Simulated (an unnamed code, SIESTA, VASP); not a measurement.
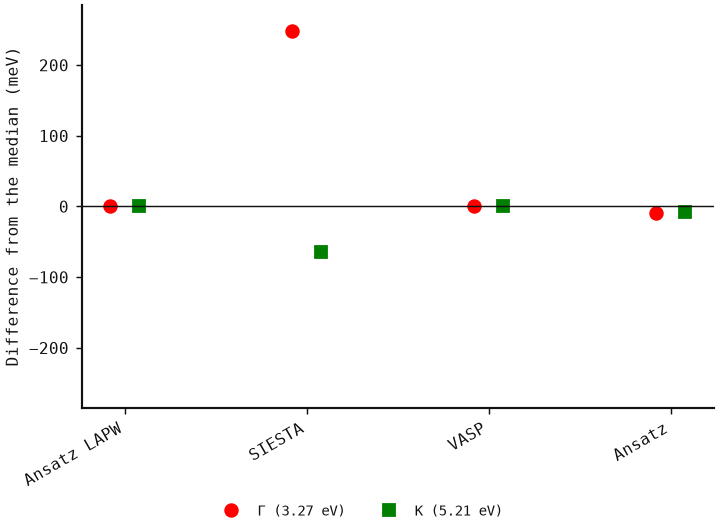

Lowest conduction level at each named k point, counted from the valence-band top at Γ, for AlN, space group P6_3/mmc (No. 194), 4 atoms in the cell; a = 3.312 Å, c = 4.188 Å (hexagonal axes). Four runs by three programs used PBE (no spin polarisation, no spin-orbit coupling) on the same cell and 9×9×7 k mesh. The plot shows each result less the median of the plane-wave and all-electron runs, which the legend gives.

> What spread should one expect between these programs?

The plane-wave and all-electron programs (unnamed code, unnamed-code LAPW and VASP) agree within 10 meV at these points. SIESTA departs by up to +248 meV (at Γ).

```csv
program,kind,valence electrons,Γ (eV),K (eV)
unnamed-code LAPW,all-electron,–,3.269,5.210
SIESTA,local basis,16,3.516,5.145
VASP,plane waves,16,3.268,5.211
unnamed code,plane waves,16,3.259,5.202
```

Settings. all-electron LAPW, Fermi-Dirac smearing of 0.05 eV (unnamed code). PseudoDojo 0.4 standard (PBE files), DZP (energy shift 0.003 Ry) basis, Fermi-Dirac smearing of 0.05 eV (SIESTA 5.4.2). VASP PAW PBE potentials, release 64 (Al, N), 520 eV cutoff, Fermi-Dirac smearing of 0.05 eV (VASP 6.6.1). Unnamed-code PAW, 420 eV cutoff, Fermi-Dirac smearing of 0.05 eV (unnamed code).

LDA, GGA and most meta-GGA functionals understate gaps. The usual form of AlN is wurtzite. SIESTA: the basis of atomic orbitals isn't converged, which shifts gaps and empty levels.

Wall-clock times with 4 atoms in the input: PBE single point in the unnamed code (2 runs), 2.3 to 10 s each on 2 threads. They ran on various Arm Neoverse and Intel Xeon processors. The times give a sense of scale. The hosts were shared with other jobs. The unnamed code was a development build.
